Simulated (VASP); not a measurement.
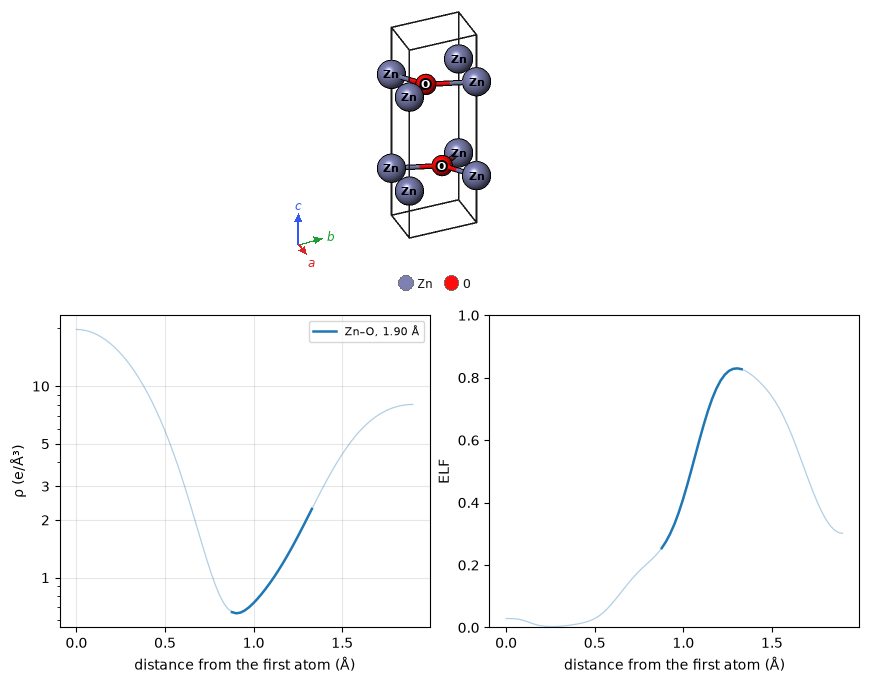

Figure 1: ZnO. Valence charge density (pseudo) and electron localisation function along straight lines between neighbouring atoms. Thin, pale parts lie inside the atomic spheres. The structure is drawn too.

Space group P6₃/mmc; a cell that goes back to a database of computed crystals (as listed there, or changed since), not necessarily the ambient phase; computed pressure about 3 GPa in this cell.

Computed with Kohn-Sham DFT of a periodic cell, RPBE, VASP PAW PBE potentials, recommended, release 54 in VASP.

Core electrons are frozen (PAW), and the valence fields are smoothed inside the atomic spheres.

```
Zn O
1.0
     3.28797    0.00000    0.00000
    -1.64398    2.84746    0.00000
     0.00000    0.00000    7.13044
Zn O
2 2
Direct
  0.00000 0.00000 0.25000
  0.00000 0.00000 0.75000
  0.66667 0.33333 0.75000
  0.33333 0.66667 0.25000
```

### What can be read from the curves?

Zn–O (1.90 Å): ρ is about 0.67 e/Å³ halfway; the ELF peaks at about 0.85 in the valence shell of O, 0.6 Å from its nucleus, and is about 0.35 at the midpoint.

Run time: the RPBE single point behind this (4 atoms in its input) took 44 s (wall time) on one MPI rank of Intel Xeon Platinum 8259CL (Skylake/Cascade Lake). Launch command: `mpirun -np 1 vasp_std > vasp.out`. The host was shared with other jobs, which can slow a run.
